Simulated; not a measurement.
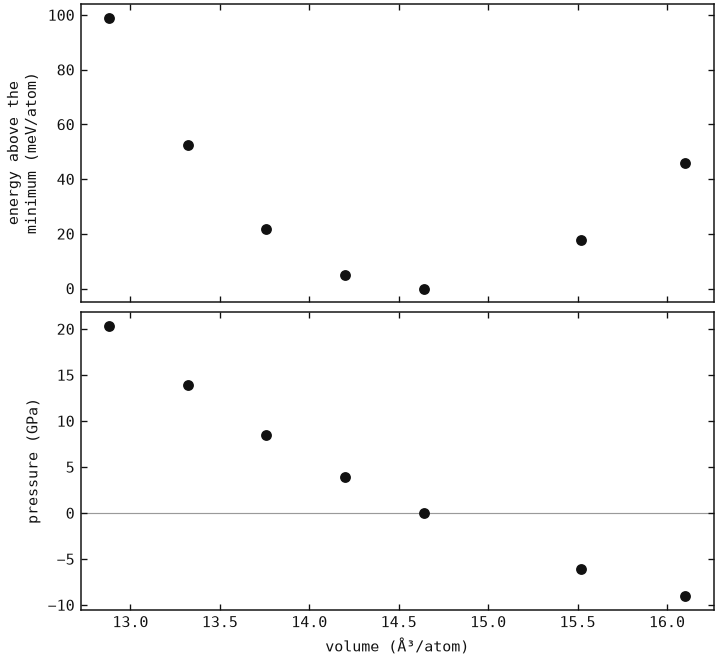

The plot gives the computed energy above the minimum and pressure against volume for Ti₂FeS₄, space group C2/m (No. 12).

Cell as given: a = 6.334 Å, b = 6.334 Å, c = 5.668 Å, α = 115.95°, β = 115.95°, γ = 30.37°; 7 atoms.

Calculation: third-order Birch-Murnaghan fit to density functional energies at scaled volumes of the given relaxed cell, shape and atoms relaxed at each volume; energies count from the fitted minimum; plane waves with PAW datasets, Γ-centred k mesh. Level: PBEsol, no spin polarisation.

```
       setting     value
   wave cutoff    420 eV
        k mesh   12×12×8
   occupations  Gaussian
smearing width    0.1 eV
```

The point at volume 15.078 Å³/atom is left out of the plot. What does the calculation give there?

```tsv
volume (Å³/atom)	energy above the minimum (meV/atom)	pressure (GPa)
15.078	4.7	-3.28
```

Limits of the calculation: no spin polarisation, a magnetic state may lie lower.

Time and hardware: 8 of the runs behind this (inputs of 7 atoms) took 77 s to 2.9 min of wall time each (median 1.7 min), on 2 threads of Intel Xeon 6975P-C (Granite Rapids) or Intel Xeon Platinum 8488C (Sapphire Rapids). The hosts were shared, and the program was a development build.
